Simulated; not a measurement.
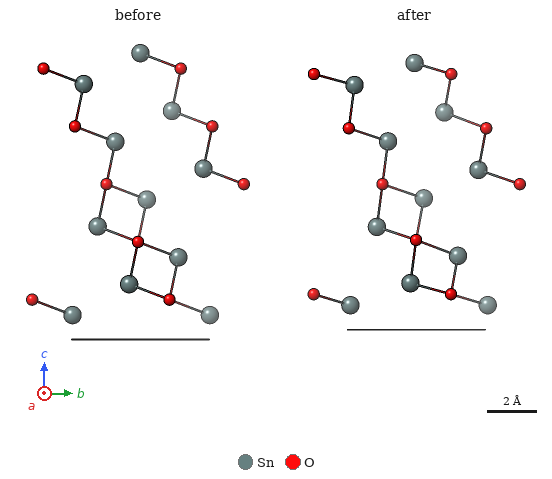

The structure of a slab of composition SnO (cut from the P4/nmm phase) before (left) and after (right) a relaxation, at one scale.

The picture is a polyhedral view of the cell of the calculation, outlined in the plane, without the vacuum (origin shifted), seen along the a axis.

Case: (1 1 1) slab, atoms relaxed. The slab is the (1 1 1) face of SnO.

Level of theory: DFT r2SCAN, scalar-relativistic, plane waves, PAW. Settings: plane-wave cutoff 500 eV; k-point mesh 7 × 6 × 1; occupations gaussian; smearing width 0.05 eV; no spin polarisation; dipole correction; atoms relaxed in a fixed cell; force threshold 0.02 eV/Å; at most 60 steps.

Summarise the run.

Over 8 accepted moves (10 points after the start) the energy falls by 1.424 eV per cell of the calculation. The largest force component goes from 3.1 to 0.0042 eV/Å. The line search rejected the trial steps at points 6, 8 of the run, counted from 0. The largest moves relative to the structure's centre, 0.41 Å, are those of Sn atoms. Largest moves by element: Sn 0.41 Å, O 0.32 Å. The cell doesn't change. Among the contacts that change: O–Sn 2.223 → 2.037 Å, O–Sn 2.223 → 2.117 Å, O–Sn 2.223 → 2.157 Å, O–Sn 2.223 → 2.271 Å. Bond angles that change, for instance: O–Sn–O 74.6° → 82.4°, Sn–O–Sn 105.4° → 110.2°, O–Sn–O 74.6° → 79.3°.

The r2SCAN relaxation behind this (20 atoms in its input) needed 27 min on 2 threads of Intel Xeon 6975P-C (Granite Rapids), with a peak memory of 3.8 GiB. Launch command: `dft run input.yaml --threads 2 --pin off --max-ram 5120MiB --backend cpu --events-out ev --progress --plain --runs-dir out`. The host was shared with other jobs. The program was a development build.
